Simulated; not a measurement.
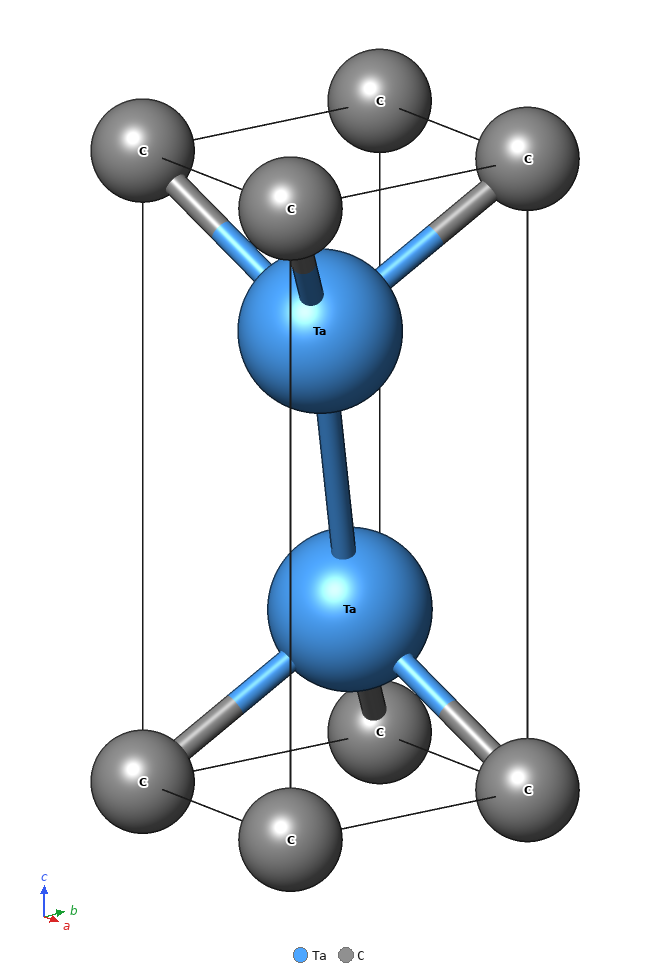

The image is a ball-and-stick drawing of a crystal, viewed slightly off an axis. The edges of the conventional unit cell are marked.

**What is the chemical formula?**

Ta2C. The cell holds 2 Ta, 1 C, counting shared atoms by their share.

**What are the crystal system and the lattice centring?**

Primitive hexagonal lattice; the crystal system is trigonal.

**Space group?**

P-3m1 (No. 164), with Ta on 2d and C on 1a.

The structure comes from a measured structure from the Crystallography Open Database. It was relaxed with DFT PBE, scalar-relativistic, plane waves, PAW under a constraint or pressure on the cell, so some stress remains.

At this level of theory the cell isn't at rest (stretched, at -4 GPa), so its distances can differ from those at equilibrium, the more so the softer the solid.

The PBE cell relaxation behind this (3 atoms in its input) took 80 s of wall time on one thread (processor not recorded). Command: `dft run input.yaml --threads 1 --pin off --max-ram 1331MiB --backend cpu --events-out ev --progress --plain --runs-dir out`. The program was a development build.
